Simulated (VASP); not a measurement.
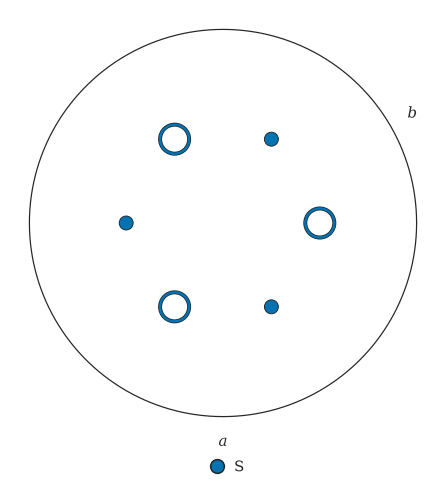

Directions from one vanadium atom at (0, 0, 1/2) to its bonded neighbours, in stereographic projection down c (filled: above the plane of the page or in it, open: below). Crystal: VS, an entry of the Crystallography Open Database, as set up for an electronic-structure calculation. Geometry calculated from the standardised cell; symmetry tolerance 0.002 Å.

Neighbours are counted up to 3.09 Å for S.

```
CELL_PARAMETERS angstrom
3.34000 0.00000 0.00000
-1.67000 2.89252 0.00000
0.00000 0.00000 5.78500
ATOMIC_POSITIONS crystal
V 0.00000 0.00000 0.50000
V 0.00000 0.00000 0.00000
S 0.66667 0.33333 0.75000
S 0.33333 0.66667 0.25000
```

### How many neighbours are there, and at what angles?

6: 6 S at 2.41 Å. Angles between bonds: 88° (6×), 92° (6×), 180° (3×).

### What is the site's symmetry in the crystal?

Point group -3m (D3d), order 12: one threefold axis, three twofold axes, three mirror planes, an inversion centre. In P6_3/mmc, No. 194 this is Wyckoff position 2a.

Timing: the PBE single point behind this (4 atoms in its input) needed 3.2 min (wall time) on one MPI rank of Intel Xeon Platinum 8488C (Sapphire Rapids). The command was `mpirun -np 1 vasp_std > vasp.out`. The host was shared with other jobs.
